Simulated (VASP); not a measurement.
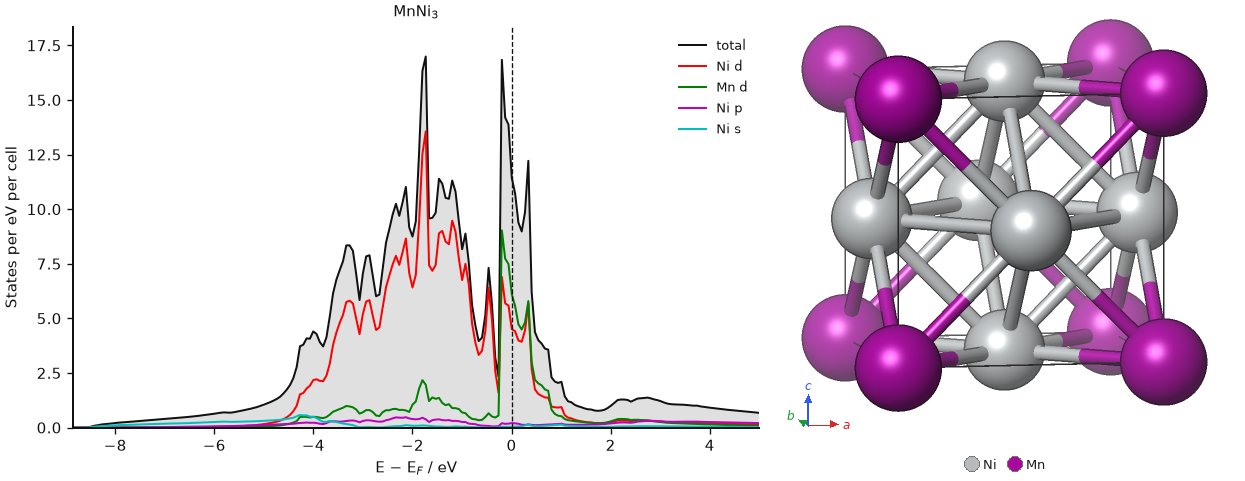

Density of states, beside the structure. Energies are counted from the Fermi level. The partial curves are projected inside the PAW spheres; the rest of the total lies in parts that aren't drawn and between the spheres.

System: MnNi3, space group Pm-3m, 4 atoms in the cell.

```cif
data_structure
_symmetry_space_group_name_H-M 'P 1'
_symmetry_Int_Tables_number 1
_cell_length_a 3.5959
_cell_length_b 3.5959
_cell_length_c 3.5959
_cell_angle_alpha 90.000
_cell_angle_beta 90.000
_cell_angle_gamma 90.000
_cell_volume 46.50
loop_
_atom_site_label
_atom_site_type_symbol
_atom_site_fract_x
_atom_site_fract_y
_atom_site_fract_z
_atom_site_occupancy
Ni1 Ni 0.00000 0.50000 0.50000 1
Ni2 Ni 0.50000 0.00000 0.50000 1
Ni3 Ni 0.50000 0.50000 0.00000 1
Mn1 Mn 0.00000 0.00000 0.00000 1
```

Method: PBE, VASP PAW PBE potentials, release 64 (Ni, Mn_pv), no spin polarisation, no spin-orbit coupling, 9×9×9 k mesh in the self-consistent step, 520 eV cutoff, Fermi-Dirac smearing of 0.1 eV (VASP).

What is the density of states at the Fermi level?

Answer. It is a metal. The density of states is about 12 per eV and cell at the Fermi level (mean within 0.1 eV) and changes fast nearby: within 0.3 eV it runs from 2.3 to 17 per eV and cell.

The density of states was taken on a 14×14×14 mesh with the tetrahedron method. The run has no spin polarisation, though such a crystal can be magnetic. The cell was derived from a database entry in an earlier step, so it needn't be the measured one.

Cost: the VASP run behind this (4 atoms in its input) took 1.9 min (wall time) on one MPI rank of Intel Xeon Platinum 8488C (Sapphire Rapids). Command: `mpirun -np 1 vasp_std > vasp.out`. The host was shared with other jobs.
